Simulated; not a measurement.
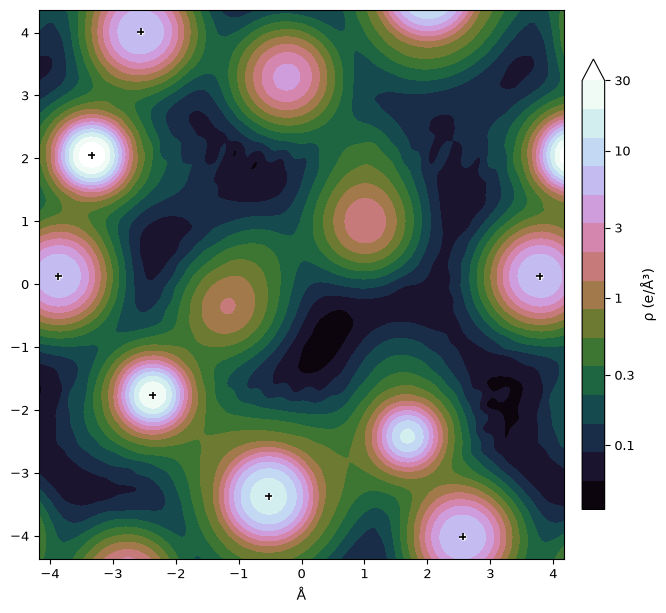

The valence pseudo-density on a plane through atoms (crosses mark nuclei in the plane).

All numbers below come from an electronic-structure code, DFT PBEsol, scalar-relativistic, plane waves, PAW.

Candidates:
A. Ga16SeO23 (cell with a defect), a = 7.54 Å, b = 7.65 Å, c = 8.42 Å, α = 72.48°, β = 75.38°, γ = 67.31°. 
B. Ga16TeO23 (cell with a defect), a = 7.54 Å, b = 7.65 Å, c = 8.42 Å, α = 72.48°, β = 75.38°, γ = 67.31°. 
C. SrHfO3, a = 5.71 Å, b = 5.71 Å, c = 8.27 Å, α = 90.00°, β = 90.00°, γ = 90.00°. Space group I4/mcm; a cell that goes back to a database of computed crystals (as listed there, or changed since), not necessarily the ambient phase.

> Which system is this?

Candidate B: Ga16TeO23 on the (100) plane of the calculation cell, which holds Ga, Te and O.

Run times: 3 timed runs behind this (inputs of 10 to 40 atoms) took 12 to 78 s of wall time each, on 8 threads of AMD EPYC 7B13 (Zen 3) or AMD EPYC 9B14 (Zen 4). The hosts were shared, so the times are rough. The program was a development build.
